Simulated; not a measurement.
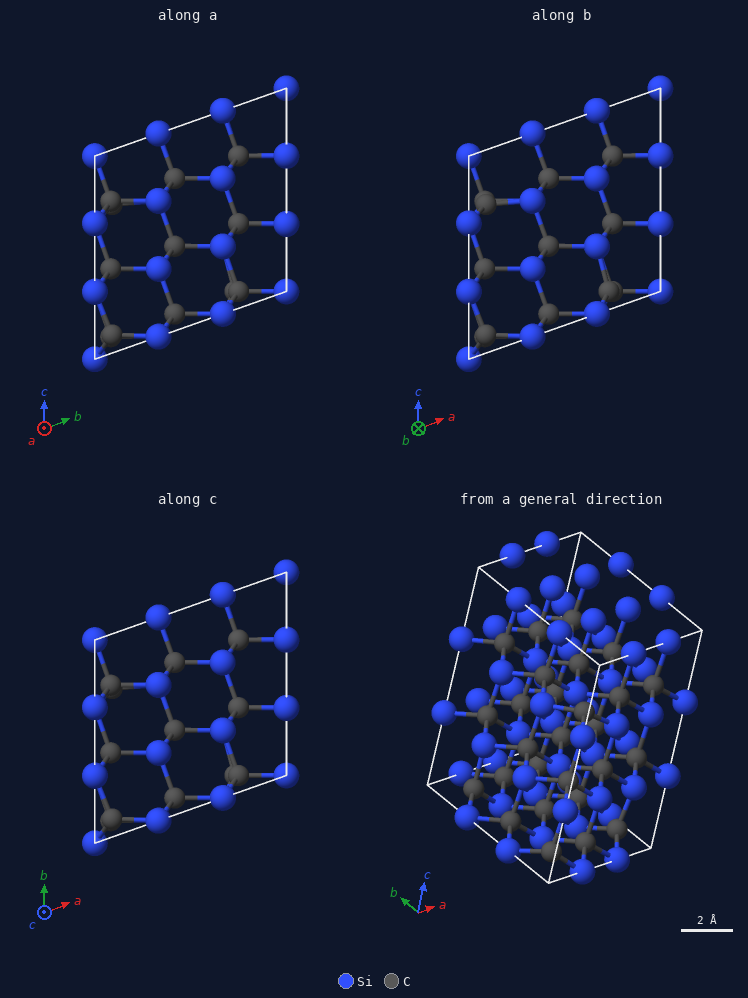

View along the a axis, along the b axis, along the c axis and from a general direction, drawn as a ball-and-stick model. The simulation cell is outlined; an atom on or near a face, edge or corner is repeated at each equivalent position.

The composition is Si26C27.

Q: What lies around Si?

A: Each Si has four C in a tetrahedral arrangement at about 1.8 to 1.9 Å.

Q: How far does the bonding extend?

A: The bonds build a three-dimensional framework.

It goes back to a structure as deposited in the Crystallography Open Database, repeated into a supercell with a point defect put in. The atoms were relaxed in a fixed cell with DFT, PBE, plane-wave PAW, scalar-relativistic.

Cost: the run behind this (53 atoms in its input) needed 7 min of wall time on one thread of Arm Neoverse V1, with a peak memory of 1.6 GiB. The host was shared, so the time is rough. The program was a development build.
